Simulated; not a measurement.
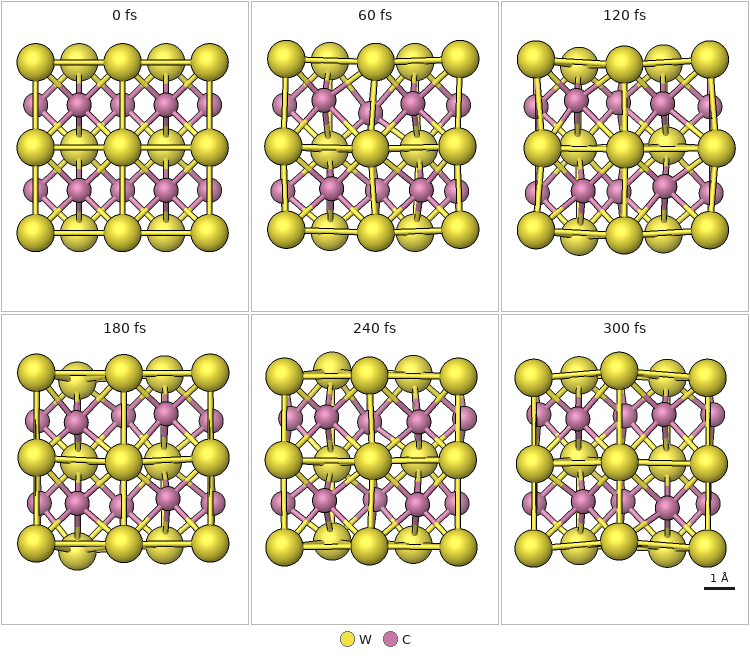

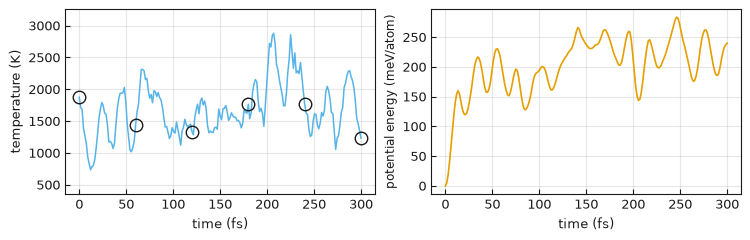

First-principles dynamics of a 16-atom cell of WC (set up in P-6m2), 300 fs long. The cell was cut from the crystal with space group P-6m2. Frames and the history of the run. Style: ball-and-stick. Shown: the simulation cell, along the b axis. Bonds to atoms that aren't drawn are left out.

Theory: DFT PBE, scalar-relativistic, plane waves, PAW. Settings: plane-wave cutoff 420 eV; k-point mesh 2 × 2 × 2; Fermi-Dirac smearing 0.17 eV; low-accuracy preset; volume 1.05 times that of the reference cell; Langevin thermostat (NVT); set temperature 2000 K; time step 1.5 fs; friction 0.02 per fs.

Input
```yaml
accuracy: low
crystal:
  lattice:
    - [-2.900765, -5.024272, 0.0]
    - [4.351147, -2.512136, 0.0]
    - [0.0, 0.0, 5.694056]
  atoms:
    - { symbol: W, position: [0.75, 0.5, 0.0] }
    - { symbol: C, position: [0.5, 0.6666667, 0.25] }
    - { symbol: W, position: [0.75, 0.5, 0.5] }
    - { symbol: C, position: [0.5, 0.6666667, 0.75] }
    - { symbol: W, position: [0.5, 0.0, 0.0] }
    - { symbol: C, position: [0.25, 0.1666667, 0.25] }
    - { symbol: W, position: [0.5, 0.0, 0.5] }
    - { symbol: C, position: [0.25, 0.1666667, 0.75] }
    - { symbol: W, position: [0.25, 0.5, 0.0] }
    - { symbol: C, position: [0.0, 0.6666667, 0.25] }
    - { symbol: W, position: [0.25, 0.5, 0.5] }
    - { symbol: C, position: [0.0, 0.6666667, 0.75] }
    - { symbol: W, position: [0.0, 0.0, 0.0] }
    - { symbol: C, position: [0.75, 0.1666667, 0.25] }
    - { symbol: W, position: [0.0, 0.0, 0.5] }
    - { symbol: C, position: [0.75, 0.1666667, 0.75] }
basis:
  ecutwfc: 420.0
kpoints:
  mp_grid: { grid: [2, 2, 2] }
hamiltonian:
  xc: pbe
scf:
  occupations: { method: fermi_dirac, width: 0.17 }
  lower_state_search: "off"
md:
  timestep: 1.5
  n_steps: 200
  ensemble: nvt_langevin
  temperature: 2000.0
  initial_velocities: maxwell_boltzmann
  seed: 781267
  friction: 0.02
```

Command:
```bash
dft run input.yaml --threads 1 --pin off --max-ram 3072MiB --backend cpu --events-out ev --progress --plain --runs-dir out
```

**Describe the run.**

Over the second half the temperature averages 1841 K (spread ±411 K). The potential energy in the second half lies on average 225 meV per atom above the first frame. Root-mean-square distances from the starting positions over the second half, with the common drift of all atoms taken out: C 0.18 Å, W 0.13 Å. That is small against the typical shortest distance between atoms in the first frame, about 2.2 Å: the atoms vibrate about their sites and the arrangement holds.

Limits of the set-up: the k-point mesh may be coarse for a cell with partly filled bands; the program's low-accuracy preset was used.

Time and hardware: the PBE dynamics run behind this (16 atoms in its input) took 11 min of wall time on one thread of Intel Xeon Platinum 8488C (Sapphire Rapids), with a peak memory of 0.66 GiB. The host was shared, and the program was a development build.
